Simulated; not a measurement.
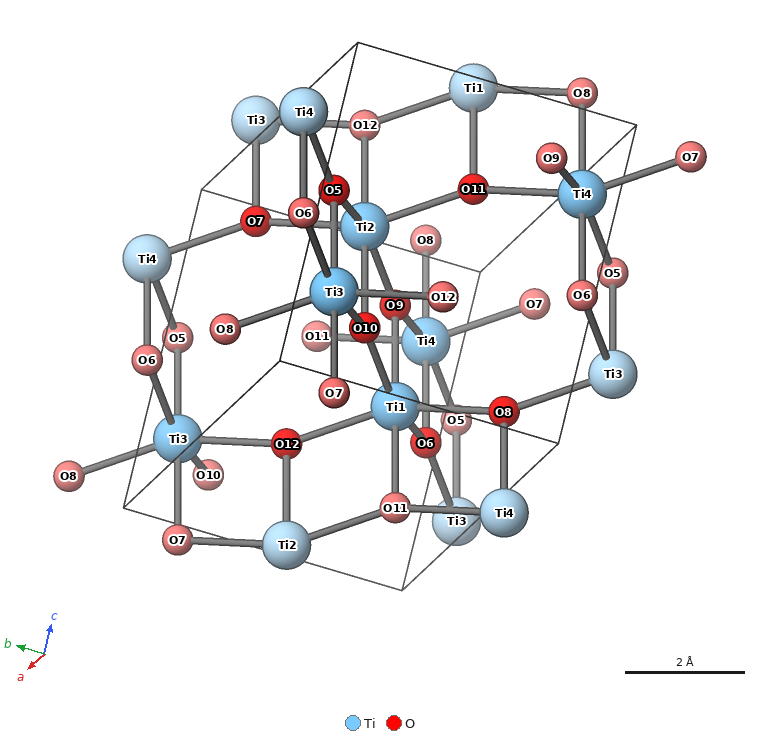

Figure 1. The structure (ball-and-stick view of the cell of the calculation, seen at an oblique angle; neighbours outside the cell are drawn fainter; atoms are numbered from 1 in the order of the input). Near neighbours in the crystal (not all of them lie inside the picture): Ti has 6 O at 1.95 to 2.00 Å; O has 3 Ti at 1.95 to 2.00 Å.

**Two runs on TiO2**

System: TiO2 (12 atoms in the cell).
Method of run 1: DFT PBE, scalar-relativistic, plane waves, PAW, no spin polarisation.

The structure derives from a Materials Project entry. Text and figures count atoms from 1; the logs count them from 0 in places.

**The input, run 1**
```yaml
crystal:
  lattice:
    - [5.3725687869, 0.0, 0.0]
    - [0.0, 5.3725608194, 0.0]
    - [-2.6843342444, 0.0, 4.8495695209]
  atoms:
    - { symbol: Ti, position: [0.5, 0.3748940455, 0.25] }
    - { symbol: Ti, position: [0.5, 0.6251059545, 0.75] }
    - { symbol: Ti, position: [0.0, 0.8748940455, 0.25] }
    - { symbol: Ti, position: [0.0, 0.1251059545, 0.75] }
    - { symbol: O, position: [0.2065243361, 0.8751071062, 0.6629499239] }
    - { symbol: O, position: [0.7934756639, 0.1248928938, 0.3370500761] }
    - { symbol: O, position: [0.7934756639, 0.8751071062, 0.8370500761] }
    - { symbol: O, position: [0.2065243361, 0.1248928938, 0.1629499239] }
    - { symbol: O, position: [0.7065243361, 0.3751071062, 0.6629499239] }
    - { symbol: O, position: [0.2934756639, 0.6248928938, 0.3370500761] }
    - { symbol: O, position: [0.2934756639, 0.3751071062, 0.8370500761] }
    - { symbol: O, position: [0.7065243361, 0.6248928938, 0.1629499239] }
basis:
  ecutwfc: 420
kpoints:
  mp_grid: { grid: [6, 6, 6] }
hamiltonian:
  xc: pbe
scf:
  occupations: { method: gaussian, width: 0.02 }
output:
  forces: true
  stress: true
  eigenvalues: true
```

Launched with:
```bash
dft run input.yaml --threads 1 --pin off --max-ram 2560MiB --backend cpu --events-out ev --progress --plain --runs-dir out
```

Hardware: 1 thread of Intel Xeon @ 2.70GHz, 189 GiB of memory available, shared host.

**Output, shortened to warnings, some set-up lines, iterations and results (run 1)**
```
Basis set: ecut = 420 eV, 2713 PW (Γ), exchange–correlation on 72×72×80 points (8 copies of the dense FFT grid, shifted against one another)
Symmetry: 8 space group operations
k-points: 80 of 216
Initial density: superposition of atomic densities (neutral atoms: chi_scale 0, normalization atom), corrected by the library's trained network
[...]
SCF iter   1: F=—  HF=-14554.996118 eV  |F-HF|=—  |Δ(HF+E_count)|=         —  Δρ=3.25e-3  dr2=4.37e-3  ethr=1.77e-3  ⟨swp⟩=5.0  Hψ=18063  notcnv=0  defer=10
SCF iter   2: F=—  HF=-14554.998947 eV  |F-HF|=—  |Δ(HF+E_count)|=   2.83e-3  Δρ=1.75e-3  dr2=1.33e-3  ethr=4.55e-6  ⟨swp⟩=2.0  Hψ=8480  notcnv=0  defer=344
SCF iter   3: F=—  HF=-14555.000208 eV  |F-HF|=—  |Δ(HF+E_count)|=   1.26e-3  Δρ=8.56e-4  dr2=6.66e-4  ethr=1.39e-6  ⟨swp⟩=2.0  Hψ=6954  notcnv=0  defer=104
SCF iter   4: F=—  HF=-14555.000411 eV  |F-HF|=—  |Δ(HF+E_count)|=   2.03e-4  Δρ=1.44e-4  dr2=2.25e-5  ethr=6.94e-7  ⟨swp⟩=2.0  Hψ=6185  notcnv=0  defer=104
SCF iter   5: F=—  HF=-14555.000135 eV  |F-HF|=—  |Δ(HF+E_count)|=   2.77e-4  Δρ=5.72e-5  dr2=3.39e-6  ethr=2.35e-8  ⟨swp⟩=2.0  Hψ=7014  notcnv=0  defer=104
SCF iter   6: F=—  HF=-14555.000137 eV  |F-HF|=—  |Δ(HF+E_count)|=   2.38e-6  Δρ=1.48e-5  dr2=2.03e-7  ethr=3.53e-9  ⟨swp⟩=2.0  Hψ=6608  notcnv=0  defer=104
SCF iter   7: F=-14555.000138 eV  HF=-14555.000137 eV  |F-HF|=1.27e-8  |Δ(HF+E_count)|=   4.83e-7  Δρ=3.52e-6  dr2=1.22e-8  ethr=1.04e-10  ⟨swp⟩=6.5  Hψ=16213  notcnv=0
SCF 1 converged in 7 iterations: F = -14555.000138 eV  dr2 = 1.22e-8
SCF converged after 7 iterations
Free energy (F): -14555.000138 eV
Harris-Foulkes:  -14555.000137 eV  (|F-HF|=1.27e-8)
Internal energy: -14555.000138 eV  (E = F + TS)
E sigma→0 (E₀):  -14555.000138 eV
Fermi energy:    8.035987 eV
--- Per-component energies (eV) ---
  E_band       = -942.573526
  E_kinetic    = 2489.719713
  E_local      = -7232.136423  (includes V_loc(G=0)·N_el)
  E_nonlocal   = 392.752223
  E_hartree    = 2802.088887
  E_xc         = -984.199785
  E_vxc        = -1246.241480  (∫ρ·V_xc dr)
  E_paw        = -5443.468866  (= ΣΔE_a)
  E_vpaw       = -950.867260  (= ΣTr[D̂ρ^β])
  E_aug_tail   = 0.020309  (compensation charges beyond the density's cutoff)
  E_ewald      = -6579.776196
  E_smearing   = -0.000000  (= −TS)
  E_closure    = 0.000000  (closes the sum)
  Σ components = -14555.000138   (vs F -14555.000138, Δ=0.00e0)
--- Forces (eV/Å), atoms counted from 1 ---
  atom   1  Ti     0.00000000     0.00025529    -0.00000000
  atom   2  Ti     0.00000000    -0.00025529    -0.00000000
  atom   3  Ti     0.00000000     0.00025529    -0.00000000
  atom   4  Ti     0.00000000    -0.00025529    -0.00000000
  atom   5  O     -0.00008007    -0.00038131    -0.00029064
  atom   6  O      0.00008007     0.00038131     0.00029064
  atom   7  O      0.00008007    -0.00038131     0.00029064
  atom   8  O     -0.00008007     0.00038131    -0.00029064
  atom   9  O     -0.00008007    -0.00038131    -0.00029064
  atom  10  O      0.00008007     0.00038131     0.00029064
  atom  11  O      0.00008007    -0.00038131     0.00029064
  atom  12  O     -0.00008007     0.00038131    -0.00029064
  max |Σ_I F_I| component: 3.47e-17 eV/Å
--- Stress (GPa, compression-positive) ---
        0.001885       0.000000      -0.014116
        0.000000       0.002066       0.000000
       -0.014116       0.000000       0.016745
  P = ⅓ Tr σ = 0.0069 GPa (0.069 kbar)
```

For run 2 the input was changed thus:
```diff
-  mp_grid: { grid: [6, 6, 6] }
+  mp_grid: { grid: [9, 9, 9] }
```

How does run 2 compare with run 1?

The free energy of run 2 is 0.01 meV per atom higher, which measures how much it depends on this numerical setting. The number of SCF iterations is the same. The irreducible k-points go from 80 to 205. On the same kind of shared host run 2 took about 2.3 times as long.

**Output, shortened to warnings, some set-up lines, iterations and results (run 2)**
```
Basis set: ecut = 420 eV, 2713 PW (Γ), exchange–correlation on 72×72×80 points (8 copies of the dense FFT grid, shifted against one another)
Symmetry: 8 space group operations
k-points: 205 of 729
Initial density: superposition of atomic densities (neutral atoms: chi_scale 0, normalization atom), corrected by the library's trained network
[...]
SCF iter   1: F=—  HF=-14554.995980 eV  |F-HF|=—  |Δ(HF+E_count)|=         —  Δρ=3.25e-3  dr2=4.36e-3  ethr=1.77e-3  ⟨swp⟩=5.1  Hψ=46154  notcnv=0  defer=20
SCF iter   2: F=—  HF=-14554.998821 eV  |F-HF|=—  |Δ(HF+E_count)|=   2.84e-3  Δρ=1.75e-3  dr2=1.33e-3  ethr=4.55e-6  ⟨swp⟩=2.0  Hψ=21913  notcnv=0  defer=845
SCF iter   3: F=—  HF=-14555.000084 eV  |F-HF|=—  |Δ(HF+E_count)|=   1.26e-3  Δρ=8.57e-4  dr2=6.69e-4  ethr=1.39e-6  ⟨swp⟩=2.0  Hψ=17901  notcnv=0  defer=230
SCF iter   4: F=—  HF=-14555.000285 eV  |F-HF|=—  |Δ(HF+E_count)|=   2.01e-4  Δρ=1.44e-4  dr2=2.26e-5  ethr=6.97e-7  ⟨swp⟩=2.0  Hψ=15884  notcnv=0  defer=230
SCF iter   5: F=—  HF=-14555.000008 eV  |F-HF|=—  |Δ(HF+E_count)|=   2.77e-4  Δρ=5.79e-5  dr2=3.47e-6  ethr=2.35e-8  ⟨swp⟩=2.0  Hψ=17990  notcnv=0  defer=230
SCF iter   6: F=—  HF=-14555.000011 eV  |F-HF|=—  |Δ(HF+E_count)|=   2.41e-6  Δρ=1.51e-5  dr2=2.11e-7  ethr=3.61e-9  ⟨swp⟩=2.0  Hψ=17022  notcnv=0  defer=230
SCF iter   7: F=-14555.000011 eV  HF=-14555.000011 eV  |F-HF|=1.29e-8  |Δ(HF+E_count)|=   4.89e-7  Δρ=3.54e-6  dr2=1.24e-8  ethr=1.04e-10  ⟨swp⟩=5.8  Hψ=40718  notcnv=0
SCF 1 converged in 7 iterations: F = -14555.000011 eV  dr2 = 1.24e-8
SCF converged after 7 iterations
Free energy (F): -14555.000011 eV
Harris-Foulkes:  -14555.000011 eV  (|F-HF|=1.29e-8)
Internal energy: -14555.000011 eV  (E = F + TS)
E sigma→0 (E₀):  -14555.000011 eV
Fermi energy:    8.036455 eV
--- Per-component energies (eV) ---
  E_band       = -942.573593
  E_kinetic    = 2489.722809
  E_local      = -7232.136961  (includes V_loc(G=0)·N_el)
  E_nonlocal   = 392.749811
  E_hartree    = 2802.089141
  E_xc         = -984.200536
  E_vxc        = -1246.242448  (∫ρ·V_xc dr)
  E_paw        = -5443.468389  (= ΣΔE_a)
  E_vpaw       = -950.867077  (= ΣTr[D̂ρ^β])
  E_aug_tail   = 0.020309  (compensation charges beyond the density's cutoff)
  E_ewald      = -6579.776196
  E_smearing   = -0.000000  (= −TS)
  E_closure    = -0.000000  (closes the sum)
  Σ components = -14555.000011   (vs F -14555.000011, Δ=0.00e0)
--- Forces (eV/Å), atoms counted from 1 ---
  atom   1  Ti    -0.00000000     0.00025414     0.00000000
  atom   2  Ti    -0.00000000    -0.00025414    -0.00000000
  atom   3  Ti    -0.00000000     0.00025414     0.00000000
  atom   4  Ti    -0.00000000    -0.00025414    -0.00000000
  atom   5  O     -0.00008139    -0.00038011    -0.00029320
  atom   6  O      0.00008139     0.00038011     0.00029320
  atom   7  O      0.00008139    -0.00038011     0.00029320
  atom   8  O     -0.00008139     0.00038011    -0.00029320
  atom   9  O     -0.00008139    -0.00038011    -0.00029320
  atom  10  O      0.00008139     0.00038011     0.00029320
  atom  11  O      0.00008139    -0.00038011     0.00029320
  atom  12  O     -0.00008139     0.00038011    -0.00029320
  max |Σ_I F_I| component: 2.08e-17 eV/Å
--- Stress (GPa, compression-positive) ---
        0.001370       0.000000      -0.014129
        0.000000       0.001416       0.000000
       -0.014129       0.000000       0.016482
  P = ⅓ Tr σ = 0.0064 GPa (0.064 kbar)
```

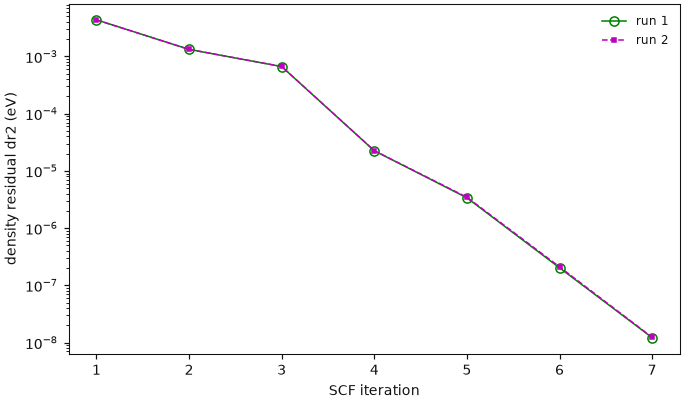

Figure 2. Convergence of the two runs: density residual dr2 against the SCF iteration. Run 1 takes 7 iterations in all, and run 2 takes 7.

**The two runs side by side**

| quantity | run 1 | run 2 |
| --- | --- | --- |
| outcome | converged | converged |
| free energy per atom (eV) | −1212.9167 | −1212.9167 |
| gap on the mesh (eV) | 2.13 | 2.13 |
| pressure (GPa) | 0.01 | 0.01 |
| largest force (eV/Å) | 0.000 | 0.000 |
| SCF iterations | 7 | 7 |
| irreducible k-points | 80 | 205 |
| plane waves at Γ | 2713 | 2713 |
| wall time (shared host) | 44 s | 1.7 min |
